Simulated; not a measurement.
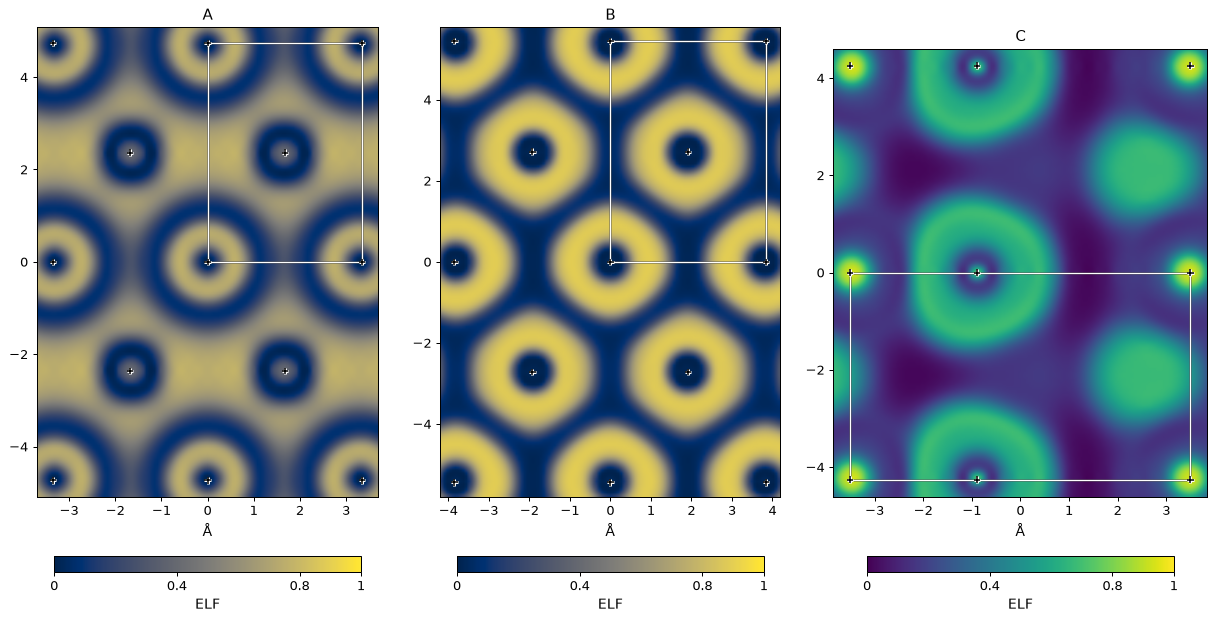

The ELF of 3 systems, each on a plane through atoms (crosses mark nuclei in the plane).

The calculation used an electronic-structure code, DFT, PBEsol, PAW with the program's default frozen-core files, scalar-relativistic; relaxation of cell and atoms.

System 1: CsBr, the (101) plane of the conventional cell. Space group Pm-3m; computed pressure about 10 GPa in this cell.

System 2: CuI, the (11̄0) plane of the conventional cell. Space group P6₃mc; computed pressure about −2 GPa in this cell; computed without spin polarisation.

System 3: ScAl, the (101̄) plane of the conventional cell. Space group Pm-3m; a cell that goes back to a database of computed crystals (as listed there, or changed since), not necessarily the ambient phase.

```
Sc Al
1.0
     3.34642    0.00000    0.00000
     0.00000    3.34642    0.00000
     0.00000    0.00000    3.34642
Sc Al
1 1
Direct
  0.50000 0.50000 0.50000
  0.00000 0.00000 0.00000
```

Question: Match each panel to its system.

Answer: Panel A is system 3, ScAl: the plane holds Sc and Al. Sc–Al (2.90 Å): the ELF peaks at about 0.60 in the valence shell of Al, 1.1 Å from its nucleus, and is about 0.30 at the midpoint (no localised pair shows between them). Panel B is system 1, CsBr: the plane holds Cs and Br. Cs–Br (3.33 Å): the ELF is about 0.10 at the midpoint (a closed-shell, largely ionic contact). Panel C is system 2, CuI: the plane holds Cu and I. Cu–I (2.61 Å): the ELF is about 0.55 at the midpoint.

Cost: 3 timed runs behind this (PBEsol relaxation; inputs of 2 to 4 atoms) needed 5.3 to 36 s of wall time each, on one thread of Intel Xeon Platinum 8375C (Ice Lake) or Intel Xeon Platinum 8488C (Sapphire Rapids). Launch command of the longest: `dft run input.yaml --threads 1 --pin off --max-ram 3072MiB --backend cpu --events-out ev --progress --plain --runs-dir out`. The hosts were shared with other jobs. The program was a development build.
